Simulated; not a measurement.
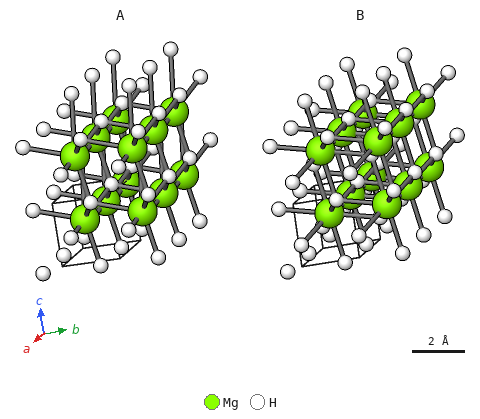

Two geometries of crystalline MgH₂ (set up in P1), drawn at one scale. One is the start of a relaxation, the other its converged end. A ball-and-stick model of the cell of the calculation, reduced to other axes, repeated 3 × 2 × 2 with one cell outlined, seen slightly off an axis. Lengths and directions refer to the drawn axes.

Theory: DFT PBE+D3(BJ), scalar-relativistic, plane waves, PAW. Set-up: plane-wave cutoff 420 eV; k-point mesh 12 × 12 × 12; occupations gaussian; smearing width 0.15 eV; no spin polarisation; cell and atoms relaxed; force threshold 0.01 eV/Å; at most 80 steps.

Question: Which of the two is the end point?

Answer: Structure B is the relaxed one. Case: all atoms moved at random, sigma 0.25 Å for each component, cell strained at random, sigma 0.03; relaxed back. After 7 accepted moves (9 points after the start) the energy has fallen by 587 meV per atom. Largest force component: 4.7 eV/Å at the start, 0.00013 eV/Å at the end. Pressure: 19.90 GPa at the start and 0.00 GPa at the end. At 2 points the geometry stayed and the basis and grid were re-selected for the new cell (energy shift of 0.3 meV per atom at most each time). The largest move relative to the cell is that of an H atom, 0.47 Å along [3 −2 −1]. Largest moves by element: H 0.47 Å, Mg 0.27 Å. The volume changes by +3.4 %, with a 3.182 → 3.309 Å (+4.0 %), b 3.239 → 3.310 Å (+2.2 %), c 3.262 → 3.311 Å (+1.5 %), α 63.0° → 60.0°, β 61.6° → 60.0°, γ 61.4° → 60.0°. Near-neighbour distances that change, for instance: H–Mg 1.359 → 2.027 Å, H–Mg 2.542 → 2.028 Å, H–Mg 2.433 → 2.028 Å, H–Mg 1.924 → 2.028 Å. New near contacts form: H–Mg (2.54 → 2.03 Å). Bond angles that change, for instance: H–Mg–H 141.7° → 109.4°, Mg–H–Mg 141.7° → 109.4°, H–Mg–H 156.7° → 180.0°. The space group (tolerance 0.01 Å) goes from P1 (No. 1) to Fm-3m (No. 225). Cost: 4.2 min on 1 thread of Arm Neoverse V1, on a shared host, peak memory 0.59 GiB.
